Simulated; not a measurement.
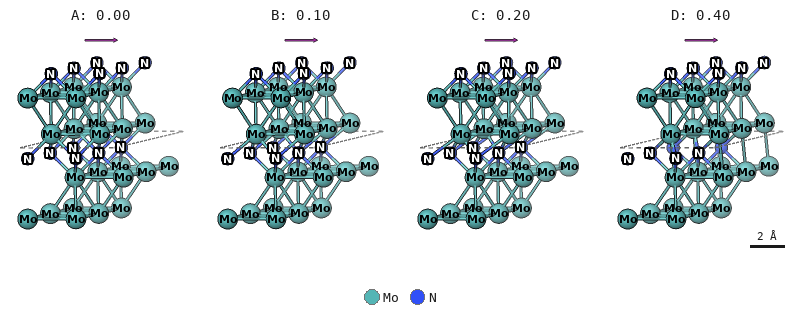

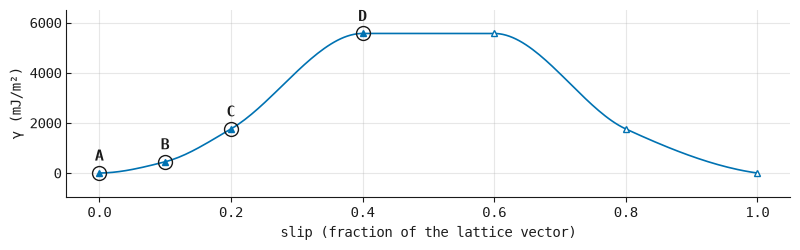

Crystalline Mo₂N (R-3m): the crystal above a cut along the (0 0 1) plane of the conventional cell (between a plane of N below and one of Mo above, 1.36 Å apart) is slid rigidly by fractions of an in-plane lattice vector 2.88 Å long (a generalised stacking fault). One cut stands in each cell, which starts 15.0 Å high; nothing is relaxed, and the dashed outline marks the cut, the arrow on top the direction of slip. The lettered frames are marked on the plot. Hollow markers are points alike by symmetry, not computed again. A ball-and-stick model of the layers on both sides of the cut, seen from the side, nearly along the cut plane.

All numbers below come from an electronic-structure code, DFT r2SCAN, scalar-relativistic, plane waves, PAW. Set-up: plane-wave cutoff 500 eV; k-point mesh 18 × 18 × 3; occupations gaussian; smearing width 0.15 eV; no spin polarisation. Energies (free energies at the smearing named) are counted from the relaxed crystal.

Question: What does the scan show?

Answer: The curve starts and ends at zero, since a full lattice vector restores the crystal. Its highest computed point is 5570 mJ/m² at slip 0.40 and 0.60. The points are too sparse to place its extrema closely. Relaxation across the fault would lower the values.

Time and hardware: 4 of the runs behind this (r2SCAN single point; inputs of 9 atoms) took 20 s to 2.3 min of wall time each, on 2 threads of Intel Xeon 6975P-C (Granite Rapids). Launch command: `dft run input.yaml --threads 2 --pin off --max-ram 5120MiB --backend cpu --events-out ev --progress --plain --runs-dir out`. The hosts were shared, so the times are rough. The program was a development build.
